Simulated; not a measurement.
System: Si$_{2}$Mo.

Space group P6_222; the calculation finds a residual pressure of about 4 GPa at this fixed cell. The cell comes from a database of computed structures, not from a measurement.

```
Si Mo
1.0
     4.58547    0.00000    0.00000
    -2.29274    3.97113    0.00000
     0.00000    0.00000    6.57976
Si Mo
6 3
Direct
  0.16387 0.83613 0.83333
  0.32775 0.16387 0.16667
  0.83613 0.67225 0.50000
  0.83613 0.16387 0.83333
  0.67225 0.83613 0.16667
  0.16387 0.32775 0.50000
  0.50000 0.00000 0.50000
  0.00000 0.50000 0.16667
  0.50000 0.50000 0.83333
```

Computed with an electronic-structure code, DFT PBE, scalar-relativistic, plane waves, PAW.

> Which states lie at the band edges, or at the Fermi level if it is a metal?

The top of the valence band: Mo 4d (85 %) and Si 3p (10 %) by Löwdin projection on a minimal orbital set; in space Mo about 70 % and Si about 30 %. The bottom of the conduction band: Mo 4d (65 %), Si 3p (25 %) and Si 3s (10 %) by Löwdin projection on a minimal orbital set; in space Mo about 60 % and Si about 40 %.

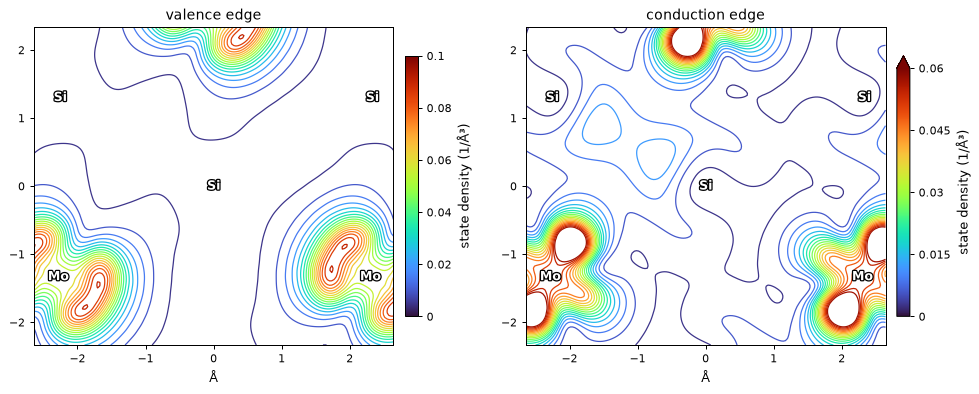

Computed densities of these states (windows −0.6 to 0.0 eV and +0.2 to +0.8 eV about the valence-band maximum) on the (001) plane of the conventional cell.

The plotted fields are those of the smooth pseudo-waves, so they aren't physical inside the PAW spheres.

The run took 8.3 s on 2 threads of Intel(R) Xeon(R) 6975P-C (Granite Rapids) (shared host), peak memory 0.57 GiB.
